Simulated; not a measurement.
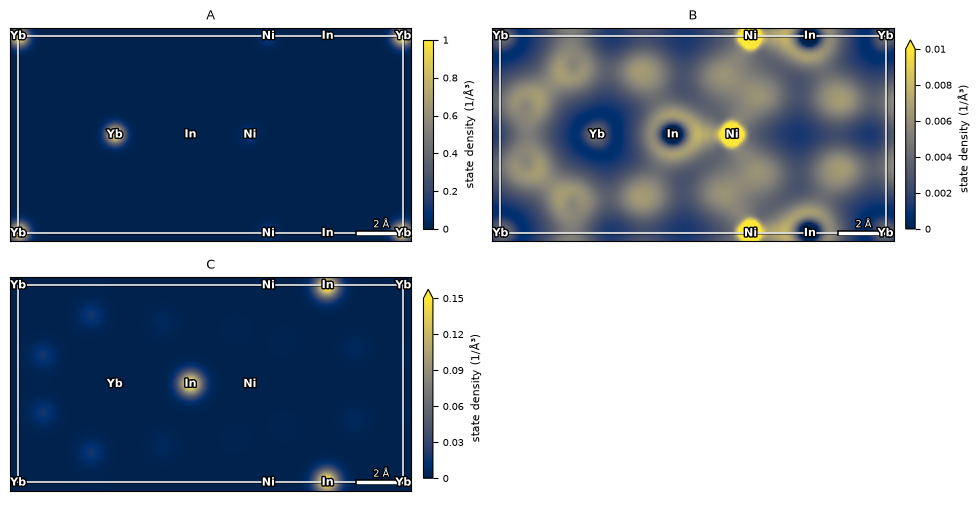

YbIn4Ni: densities of the states in three energy windows, on the (101) plane of the conventional cell.

Space group Cmcm; spin-polarised. The f shell is treated without a Hubbard term, which puts its levels too near the Fermi level and can give the wrong valence.

Method: DFT PBE, scalar-relativistic, plane waves, PAW.

In a PAW calculation such maps are meaningful between the atoms, not at the nuclei.

The windows, about the Fermi level, are −14.9 to −14.1 eV, −6.4 to −3.2 eV and −1.2 to 0.0 eV. Which panel shows which?

Panel A: −1.2 to 0.0 eV, the filled states just under the Fermi level, mainly Yb 4f (75 %), In 5p (10 %) and Ni 3d (10 %) (semilocal functionals place f levels too near the Fermi level).
Panel B: −6.4 to −3.2 eV, the middle third of the occupied valence band, mainly In 5p (40 %), In 5s (40 %) and Yb 5d (10 %).
Panel C: −14.9 to −14.1 eV, a separate group of bands (semicore or deep states), mainly In 4d (over 95 %).
The characters are Löwdin shares on a minimal set of atomic orbitals. At the bottom of an sp band the diffuse p orbitals of such a set take a share of s-like charge between the atoms, so the p share there is overstated.

Cost: of two timed runs behind this (inputs of 12 atoms), the shorter needed 15 min of wall time and the longer 22 min, on 2 threads of Arm Neoverse N1. Launch command: `dft run input.yaml --threads 2 --pin off --max-ram 5120MiB --backend cpu --events-out ev --progress --plain --runs-dir out`. The hosts were shared, and the program was a development build.
